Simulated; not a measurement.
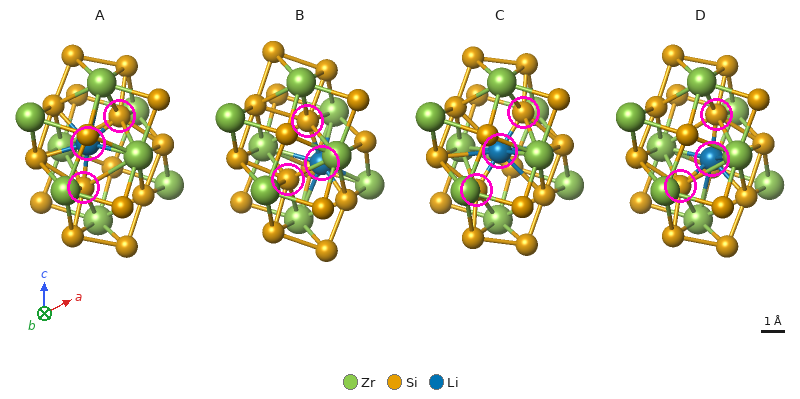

4 geometries from a converged minimum-energy path of a defect cell of composition LiZr8Si16 (25 atoms in the cell), shuffled. Style: ball-and-stick. Shown: the atoms within 4.6 Å of the middle of the path, along the b axis. The atoms that move most are ringed. Bonds to atoms that aren't drawn are left out.

These are results of an electronic-structure code, DFT PBE, scalar-relativistic, plane waves, PAW, not measurements. Settings: plane-wave cutoff 420 eV; k-point mesh 4 × 3 × 4; Gaussian smearing 0.1 eV; 3 movable images; climbing image.

Q: One of them is the converged climbing image. Which?

A: C. In order along the path, whose images run from 0 to 4: B (image 0, 0.00 eV), D (image 1, +1.52 eV), C (image 2, +3.12 eV), A (image 3, +1.52 eV). The Li atom travels furthest, 3.24 Å from end to end, roughly along [−1 −1 1], on a straight line. At the highest image its nearest neighbour (Si) is 2.06 Å away, against 2.20 Å at the start, and the surrounding atoms stand up to 0.76 Å off the mean of their end positions.

Limits of the set-up: the periodic images lie only 7.4 Å apart, so the values are limited by the cell's size.

The PBE path search behind this (25 atoms in its input) took 24 min (wall time) on 4 threads of Intel Xeon at 2.7 GHz, with a peak memory of 3.9 GiB. Command: `dft run input.yaml --threads 4 --pin off --max-ram 10240MiB --backend cpu --events-out ev --progress --plain --runs-dir out`. The host was shared, and the program was a development build.
